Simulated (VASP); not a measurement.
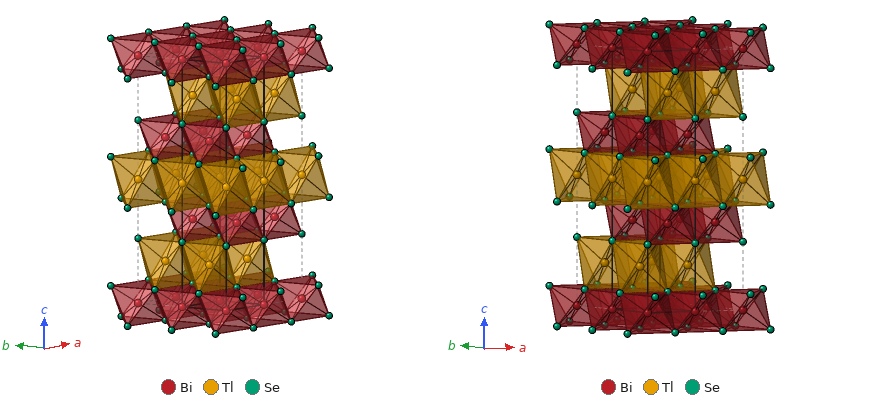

Polyhedra are drawn about Bi and Tl (bonds: Bi–Se below 3.3 Å and Se–Tl below 3.7 Å); other atoms are plain spheres. Two views of the same piece.

TlBiSe₂ (space group R-3m, No. 166). Coordinates: a cell listed in the Materials Project, as set up for an electronic-structure calculation.

Sharing among the drawn polyhedra:

```json
{"site": "Bi", "polyhedron": "BiSe6 octahedron", "corner-sharing neighbours": "6", "edge-sharing": "12", "face-sharing": "0", "bond (Å)": "2.97"}
{"site": "Tl", "polyhedron": "TlSe6 octahedron", "corner-sharing neighbours": "6", "edge-sharing": "12", "face-sharing": "0", "bond (Å)": "3.28"}
```

They form a three-dimensional framework of corner- and edge-sharing octahedra.

Time and hardware: the PBE single point behind this (4 atoms in its input) took 7.7 min (wall time) on one MPI rank of Intel Xeon Platinum 8259CL (Skylake/Cascade Lake). The host was shared, so the time is rough.
